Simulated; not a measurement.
Geometry relaxation of BaF2 (part 1 of 2)

- system: BaF2 (Fm-3m, 3 atoms in the cell)
- method: DFT PBE, scalar-relativistic, plane waves, PAW, no spin polarisation

The structure was made by swapping elements on the sites of another compound; it need not be a known phase. It belongs to a series of runs on one base structure; here: Cd -> Ba on all its sites, cell and atoms relaxed.

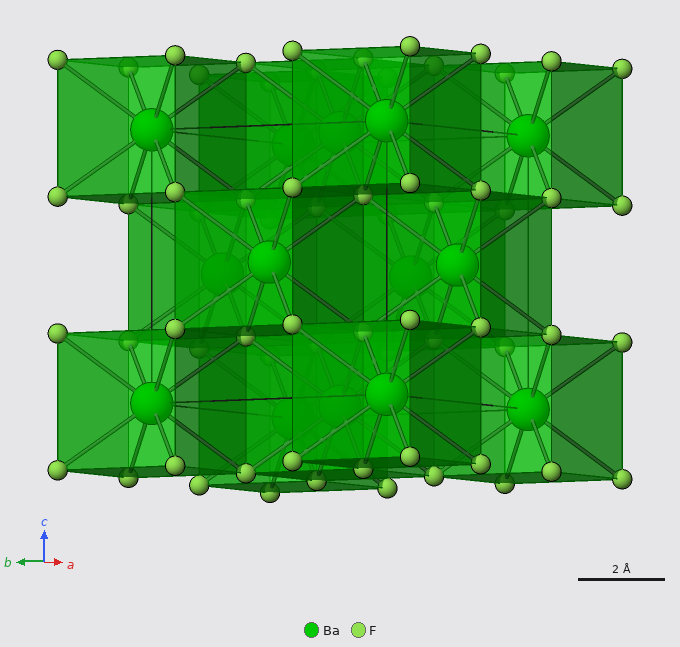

*The input geometry (polyhedral view of the cell 4 times as large as that of the calculation, set on its symmetry axes, seen at an oblique angle; polyhedra are completed across the faces of the cell). An atom can appear more than once, as a periodic image.*

**The input**
```yaml
crystal:
  lattice:
    - [0.0, 3.1990220319, 3.1990220319]
    - [3.1990220319, 0.0, 3.1990220319]
    - [3.1990220319, 3.1990220319, 0.0]
  atoms:
    - { symbol: Ba, position: [0.0, 0.0, 0.0] }
    - { symbol: F, position: [0.25, 0.25, 0.25] }
    - { symbol: F, position: [0.75, 0.75, 0.75] }
basis:
  ecutwfc: 420
kpoints:
  mp_grid: { grid: [6, 6, 6] }
hamiltonian:
  xc: pbe
scf:
  occupations: { method: gaussian, width: 0.02 }
output:
  forces: true
  stress: true
  eigenvalues: true
relax:
  adjacent_minimum: "off"
  f_tol: 0.01
  max_steps: 60
  cell: { stress_tol: 0.1 }
```

Launch command:
```bash
dft run input.yaml --threads 1 --pin off --max-ram 2560MiB --backend cpu --events-out ev --progress --plain --runs-dir out
```

**What the program printed**
```
Engine: dft, aarch64-unknown-linux-gnu
Pseudopotentials: kind: paw
Pseudopotential: Ba, paw, valence charge 10, recommended cutoff 420 eV (normal), Ba.paw
Pseudopotential: F, paw, valence charge 7, recommended cutoff 420 eV (normal), F.paw
Functional definition: PBE
  parameter kappa = 0.804
  parameter beta = 0.06672455060314922
  exchange = pbe_x(kappa = kappa, mu = beta*pi^2/3)
  correlation = pbe_c(beta = beta)
Crystal: 3 atoms, lattice volume = 65.476 Å³
Basis set: ecut = 420 eV, 1243 PW (Γ), exchange–correlation on 64×64×64 points (8 copies of the dense FFT grid, shifted against one another)
Bands: 16, of which v1, the nominal top of the filled ones, is band 12 counted from 1 (11 counted from 0)
Symmetry: 48 space group operations
Space group: Fm-3m (ITA 225), of the structure as read, at distance tolerance 4.0e-5 Å
k-points: 16 of 216
Non-local potential: Ba, projectors of the file, l = 0: 3, l = 1: 2, l = 2: 2, l = 3: 2
Non-local potential: F, projectors of the file, l = 0: 2, l = 1: 2, l = 2: 1
PAW form: soft (Blöchl's): semilocal exchange-correlation on the pseudo side does not see the compensation charge
PAW one-centre angular grid: Ba, 194 points (default); XC on 64 Gauss nodes
PAW one-centre angular grid: F, 110 points (default); XC on 64 Gauss nodes
Initial density: superposition of atomic densities (neutral atoms: chi_scale 0, normalization atom), corrected by the library's trained network
Initial wavefunctions: pseudopotential atomic-orbital guess
Functional: x = pbe(κ = 0.804, μ = 0.2195149727645171), c = pbe(β = 0.06672455060314922)
SCF iter   1: F=—  HF=-7572.359095 eV  |F-HF|=—  |Δ(HF+E_count)|=         —  Δρ=1.10e-3  dr2=8.67e-4  ethr=1.77e-3  ⟨swp⟩=8.2  Hψ=1805  notcnv=0
preconditioner: auto → none  [insulator: Δε(μ)=6.410 eV  Ē_g=16.324 eV  σ=0.020 eV  W_gap=1.00  n_scr=14 (ndim 8)  ℏωp=22.5 eV  f_vac=0.151  D(μ)=0.00/eV (n_scr^D=0)  ε∞_Penn≈2.9]
SCF iter   2: F=—  HF=-7572.359882 eV  |F-HF|=—  |Δ(HF+E_count)|=   7.87e-4  Δρ=1.64e-3  dr2=1.15e-3  ethr=3.61e-6  ⟨swp⟩=2.4  Hψ=630  notcnv=0
SCF iter   3: F=—  HF=-7572.359669 eV  |F-HF|=—  |Δ(HF+E_count)|=   2.13e-4  Δρ=3.57e-4  dr2=6.35e-5  ethr=3.61e-6  ⟨swp⟩=2.0  Hψ=388  notcnv=0
SCF iter   4: F=—  HF=-7572.359767 eV  |F-HF|=—  |Δ(HF+E_count)|=   9.78e-5  Δρ=2.17e-4  dr2=2.76e-5  ethr=2.65e-7  ⟨swp⟩=2.1  Hψ=457  notcnv=0
SCF iter   5: F=—  HF=-7572.359761 eV  |F-HF|=—  |Δ(HF+E_count)|=   5.62e-6  Δρ=9.41e-5  dr2=4.99e-6  ethr=1.15e-7  ⟨swp⟩=2.5  Hψ=345  notcnv=0
SCF iter   6: F=—  HF=-7572.359760 eV  |F-HF|=—  |Δ(HF+E_count)|=   1.06e-6  Δρ=4.01e-5  dr2=9.41e-7  ethr=2.08e-8  ⟨swp⟩=2.2  Hψ=325  notcnv=0
SCF iter   7: F=-7572.359760 eV  HF=-7572.359760 eV  |F-HF|=3.52e-8  |Δ(HF+E_count)|=   2.51e-7  Δρ=8.23e-6  dr2=3.96e-8  ethr=4.17e-10  ⟨swp⟩=4.2  Hψ=1301  notcnv=0
SCF 1 converged in 7 iterations: F = -7572.359760 eV  dr2 = 3.96e-8
  greatest PAW one-centre occupation: 0.955 electrons in one spin orbital (limit 2), on the Ba atom at site 0 (counted from 0), in its partial waves of l = 0
relax step   1: F+E_penalty+E_count = -7572.35976011 eV  Δ(F+E_penalty+E_count) = +0.000e0 eV  max|allowed force component| = 3.469e-18 eV/Å  Δτ_max = 0.0000 Å  P = -3.274 GPa  Ω = 65.476 Å³  (7 SCF iters, dr2 threshold 1.00e-7 eV, accepted)
Crystal: 3 atoms, lattice volume = 56.727 Å³
Basis set: ecut = 420 eV, 1067 PW (Γ), exchange–correlation on 64×64×64 points (8 copies of the dense FFT grid, shifted against one another)
Initial density: handed on by an earlier stage of this run
Initial wavefunctions: those handed on with the density
iter 1 solved again at ethr=3.08e-4 eV; its pass at ethr=3.10e-3 eV (dr2=7.38e-2 eV) is discarded
SCF iter   1: F=—  HF=-7572.376729 eV  |F-HF|=—  |Δ(HF+E_count)|=         —  Δρ=9.54e-3  dr2=7.24e-2  ethr=3.08e-4  ⟨swp⟩=1.1  Hψ=1968  notcnv=0
preconditioner: auto → none  [insulator: Δε(μ)=6.736 eV  Ē_g=16.813 eV  σ=0.020 eV  W_gap=1.00  n_scr=14 (ndim 8)  ℏωp=24.2 eV  f_vac=0.100  D(μ)=0.00/eV (n_scr^D=0)  ε∞_Penn≈3.1]
SCF iter   2: F=—  HF=-7572.364403 eV  |F-HF|=—  |Δ(HF+E_count)|=   1.23e-2  Δρ=9.01e-3  dr2=2.34e-2  ethr=3.02e-4  ⟨swp⟩=3.4  Hψ=614  notcnv=0
SCF iter   3: F=—  HF=-7572.360469 eV  |F-HF|=—  |Δ(HF+E_count)|=   3.93e-3  Δρ=2.04e-3  dr2=2.42e-3  ethr=9.76e-5  ⟨swp⟩=2.2  Hψ=556  notcnv=0
SCF iter   4: F=—  HF=-7572.361524 eV  |F-HF|=—  |Δ(HF+E_count)|=   1.05e-3  Δρ=5.27e-4  dr2=1.29e-4  ethr=1.01e-5  ⟨swp⟩=3.1  Hψ=473  notcnv=0
SCF iter   5: F=—  HF=-7572.361681 eV  |F-HF|=—  |Δ(HF+E_count)|=   1.57e-4  Δρ=5.24e-5  dr2=1.24e-6  ethr=5.39e-7  ⟨swp⟩=2.2  Hψ=451  notcnv=0
SCF iter   6: F=-7572.361684 eV  HF=-7572.361684 eV  |F-HF|=1.88e-8  |Δ(HF+E_count)|=   3.06e-6  Δρ=5.10e-6  dr2=7.70e-9  ethr=1.25e-9  ⟨swp⟩=8.3  Hψ=1667  notcnv=0
SCF 2 converged in 6 iterations: F = -7572.361684 eV  dr2 = 7.70e-9
relax step   2: F+E_penalty+E_count = -7572.36168439 eV  Δ(F+E_penalty+E_count) = -1.924e-3 eV  max|allowed force component| = 5.628e-17 eV/Å  Δτ_max = 0.0000 Å  P = +4.970 GPa  Ω = 56.727 Å³  energy of the carried Pulay correction = +2.132e-2 eV  (6 SCF iters, dr2 threshold 3.00e-7 eV, rejected (line search))
Crystal: 3 atoms, lattice volume = 61.697 Å³
iter 1 solved again at ethr=1.08e-4 eV; its pass at ethr=3.10e-3 eV (dr2=2.59e-2 eV) is discarded
SCF iter   1: F=—  HF=-7572.422066 eV  |F-HF|=—  |Δ(HF+E_count)|=         —  Δρ=5.19e-3  dr2=2.60e-2  ethr=1.08e-4  ⟨swp⟩=1.1  Hψ=1931  notcnv=0
preconditioner: auto → none  [insulator: Δε(μ)=6.802 eV  Ē_g=16.649 eV  σ=0.020 eV  W_gap=1.00  n_scr=14 (ndim 8)  ℏωp=23.2 eV  f_vac=0.154  D(μ)=0.00/eV (n_scr^D=0)  ε∞_Penn≈2.9]
SCF iter   2: F=—  HF=-7572.416328 eV  |F-HF|=—  |Δ(HF+E_count)|=   5.74e-3  Δρ=5.07e-3  dr2=8.20e-3  ethr=1.08e-4  ⟨swp⟩=3.7  Hψ=619  notcnv=0
SCF iter   3: F=—  HF=-7572.413974 eV  |F-HF|=—  |Δ(HF+E_count)|=   2.35e-3  Δρ=1.20e-3  dr2=1.05e-3  ethr=3.42e-5  ⟨swp⟩=2.8  Hψ=604  notcnv=0
SCF iter   4: F=—  HF=-7572.413768 eV  |F-HF|=—  |Δ(HF+E_count)|=   2.06e-4  Δρ=3.61e-4  dr2=7.60e-5  ethr=4.37e-6  ⟨swp⟩=2.2  Hψ=403  notcnv=0
SCF iter   5: F=—  HF=-7572.413797 eV  |F-HF|=—  |Δ(HF+E_count)|=   2.90e-5  Δρ=5.06e-5  dr2=1.46e-6  ethr=3.16e-7  ⟨swp⟩=2.2  Hψ=429  notcnv=0
SCF iter   6: F=—  HF=-7572.413798 eV  |F-HF|=—  |Δ(HF+E_count)|=   9.53e-7  Δρ=6.72e-6  dr2=1.39e-8  ethr=6.09e-9  ⟨swp⟩=2.1  Hψ=374  notcnv=0
SCF iter   7: F=—  HF=-7572.413798 eV  |F-HF|=—  |Δ(HF+E_count)|=   4.76e-9  Δρ=1.38e-6  dr2=3.54e-10  ethr=5.80e-11  ⟨swp⟩=2.1  Hψ=439  notcnv=0
SCF iter   8: F=-7572.413798 eV  HF=-7572.413798 eV  |F-HF|=3.64e-12  |Δ(HF+E_count)|=  2.00e-10  Δρ=6.88e-8  dr2=2.99e-12  ethr=1.00e-12  ⟨swp⟩=4.9  Hψ=1009  notcnv=0
SCF 3 converged in 8 iterations: F = -7572.413798 eV  dr2 = 2.99e-12
relax step   3: F+E_penalty+E_count = -7572.41379793 eV  Δ(F+E_penalty+E_count) = -5.404e-2 eV  max|allowed force component| = 6.515e-17 eV/Å  Δτ_max = 0.0000 Å  P = -0.421 GPa  Ω = 61.697 Å³  energy of the carried Pulay correction = +8.849e-3 eV  (8 SCF iters, accepted)
Crystal: 3 atoms, lattice volume = 61.250 Å³
iter 1 solved again at ethr=7.68e-7 eV; its pass at ethr=3.10e-3 eV (dr2=1.84e-4 eV) is discarded
SCF iter   1: F=—  HF=-7572.415550 eV  |F-HF|=—  |Δ(HF+E_count)|=         —  Δρ=4.87e-4  dr2=2.10e-4  ethr=7.68e-7  ⟨swp⟩=2.0  Hψ=1868  notcnv=0
preconditioner: auto → none  [insulator: Δε(μ)=6.706 eV  Ē_g=16.607 eV  σ=0.020 eV  W_gap=1.00  n_scr=14 (ndim 8)  ℏωp=23.2 eV  f_vac=0.134  D(μ)=0.00/eV (n_scr^D=0)  ε∞_Penn≈3.0]
SCF iter   2: F=—  HF=-7572.415516 eV  |F-HF|=—  |Δ(HF+E_count)|=   3.41e-5  Δρ=4.78e-4  dr2=7.21e-5  ethr=7.68e-7  ⟨swp⟩=2.6  Hψ=467  notcnv=0
SCF iter   3: F=—  HF=-7572.415503 eV  |F-HF|=—  |Δ(HF+E_count)|=   1.31e-5  Δρ=1.06e-4  dr2=7.47e-6  ethr=3.00e-7  ⟨swp⟩=2.0  Hψ=387  notcnv=0
SCF iter   4: F=—  HF=-7572.415505 eV  |F-HF|=—  |Δ(HF+E_count)|=   1.89e-6  Δρ=2.72e-5  dr2=3.82e-7  ethr=3.11e-8  ⟨swp⟩=2.9  Hψ=430  notcnv=0
SCF iter   5: F=-7572.415505 eV  HF=-7572.415505 eV  |F-HF|=7.71e-9  |Δ(HF+E_count)|=   3.14e-7  Δρ=2.78e-6  dr2=3.72e-9  ethr=1.25e-9  ⟨swp⟩=6.1  Hψ=1387  notcnv=0
SCF 4 converged in 5 iterations: F = -7572.415505 eV  dr2 = 3.72e-9
relax step   4: F+E_penalty+E_count = -7572.41550492 eV  Δ(F+E_penalty+E_count) = -1.707e-3 eV  max|allowed force component| = 5.513e-17 eV/Å  Δτ_max = 0.0000 Å  P = -0.023 GPa  Ω = 61.250 Å³  energy of the carried Pulay correction = +9.932e-3 eV  (5 SCF iters, dr2 threshold 3.00e-7 eV, accepted)
Basis set: ecut = 420 eV, 1243 PW (Γ), exchange–correlation on 60×60×60 points (8 copies of the dense FFT grid, shifted against one another)
Initial wavefunctions: pseudopotential atomic-orbital guess (no wavefunctions were taken with the density)
iter 1 solved again at ethr=6.80e-7 eV; its pass at ethr=3.10e-3 eV (dr2=1.63e-4 eV) is discarded
SCF iter   1: F=—  HF=-7572.408989 eV  |F-HF|=—  |Δ(HF+E_count)|=         —  Δρ=4.52e-4  dr2=1.79e-5  ethr=6.80e-7  ⟨swp⟩=2.4  Hψ=2428  notcnv=0
preconditioner: auto → none  [insulator: Δε(μ)=6.722 eV  Ē_g=16.615 eV  σ=0.020 eV  W_gap=1.00  n_scr=14 (ndim 8)  ℏωp=23.2 eV  f_vac=0.140  D(μ)=0.00/eV (n_scr^D=0)  ε∞_Penn≈3.0]
SCF iter   2: F=—  HF=-7572.409096 eV  |F-HF|=—  |Δ(HF+E_count)|=   1.07e-4  Δρ=1.97e-4  dr2=7.94e-6  ethr=7.46e-8  ⟨swp⟩=2.0  Hψ=432  notcnv=0
SCF iter   3: F=—  HF=-7572.409100 eV  |F-HF|=—  |Δ(HF+E_count)|=   4.34e-6  Δρ=1.18e-4  dr2=2.10e-6  ethr=3.31e-8  ⟨swp⟩=2.1  Hψ=363  notcnv=0
SCF iter   4: F=—  HF=-7572.409101 eV  |F-HF|=—  |Δ(HF+E_count)|=   2.17e-7  Δρ=9.68e-6  dr2=1.66e-8  ethr=8.75e-9  ⟨swp⟩=2.0  Hψ=432  notcnv=0
SCF iter   5: F=-7572.409101 eV  HF=-7572.409101 eV  |F-HF|=1.34e-10  |Δ(HF+E_count)|=   1.69e-8  Δρ=7.04e-7  dr2=1.06e-10  ethr=1.00e-12  ⟨swp⟩=4.3  Hψ=1343  notcnv=0
SCF 5 converged in 5 iterations: F = -7572.409101 eV  dr2 = 1.06e-10
relax step   5: F+E_penalty+E_count = -7572.40910062 eV  Δ(F+E_penalty+E_count) = +6.404e-3 eV  max|allowed force component| = 5.667e-17 eV/Å  Δτ_max = 0.0000 Å  P = -0.278 GPa  Ω = 61.250 Å³  stress off target by 2.78e-1 GPa  SCF on the basis re-selected at this cell (its energy is not comparable with the rows above)  (5 SCF iters)
basis re-selected at this cell: Δ(F+E_penalty+E_count) = +6.404e-3 eV, ΔP = -0.255 GPa vs the last step (what re-selecting the basis moved, of the pressure what is left beyond the Pulay correction that the steps carried, after the strain that the cell walked since its last selection, with what the two solves' SCF thresholds leave and, on support functions, any second-order correction that the steps lacked; it is no measure of the basis error at this ecutwfc). The dense FFT grid was sized anew with the basis: this SCF ran on 30×30×30 points, the steps before it on 32×32×32, so part of this shift can come from that change (see relax.cell in the input reference). This SCF's stress stands 2.78e-1 GPa from its target on what of the cell is left free (relax.cell.stress_tol is 1.00e-1 GPa) and its largest allowed force component is 5.67e-17 eV/Å (relax.f_tol is 1.00e-2 eV/Å): not within both, so this SCF does not close the relaxation
Crystal: 3 atoms, lattice volume = 60.957 Å³
iter 1 solved again at ethr=3.31e-7 eV; its pass at ethr=3.10e-3 eV (dr2=7.95e-5 eV) is discarded
```

Timing: the PBE cell relaxation behind this (3 atoms in its input) needed 10 s (wall time) on one thread of Arm Neoverse V1, with a peak memory of 0.32 GiB. The host was shared, and the program was a development build.
